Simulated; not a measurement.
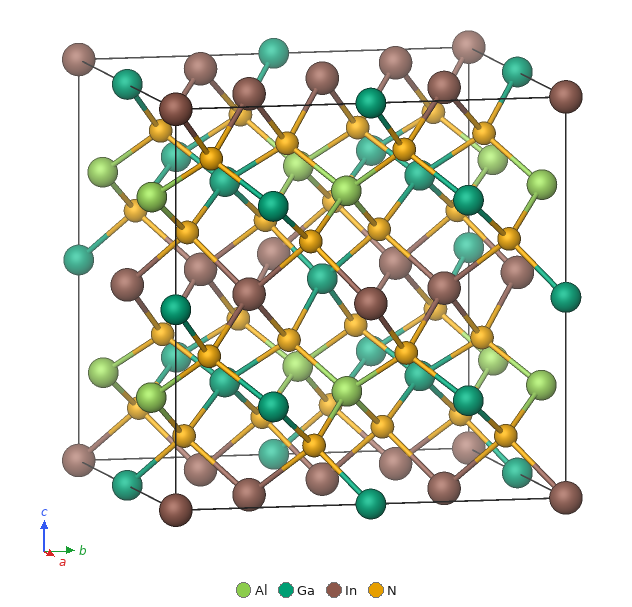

Ball-and-stick representation of a periodic structure, projected slightly off an axis. The lines enclose the conventional unit cell; boundary atoms appear with their images.

The box has a = 9.28 Å, b = 9.28 Å, c = 9.34 Å, α = 90.00°, β = 90.00°, γ = 90.00°.

The composition is Al₂In₃Ga₃N₈.

> What lattice type does the structure have?

Face-centred orthorhombic.

> What surrounds each Ga atom?

Four N in a distorted tetrahedral arrangement at about 1.9 to 2.0 Å.

> What does the coordination shell of In look like?

Four N in a distorted tetrahedral arrangement at about 2.1 Å.

> What extended units do the bonds make?

The bonds build a three-dimensional framework.

Its origin is a structure listed in the Materials Project, with elements exchanged, so it need not be a known form of the compound. Atoms and cell were optimised with the program, DFT PBEsol, scalar-relativistic, plane waves, PAW.

Run time: the PBEsol cell relaxation behind this (16 atoms in its input) took 6 min (wall time) on 2 threads of virtual AMD Turin (Zen 5), with a peak memory of 1.4 GiB. The host was shared, and the program was a development build.
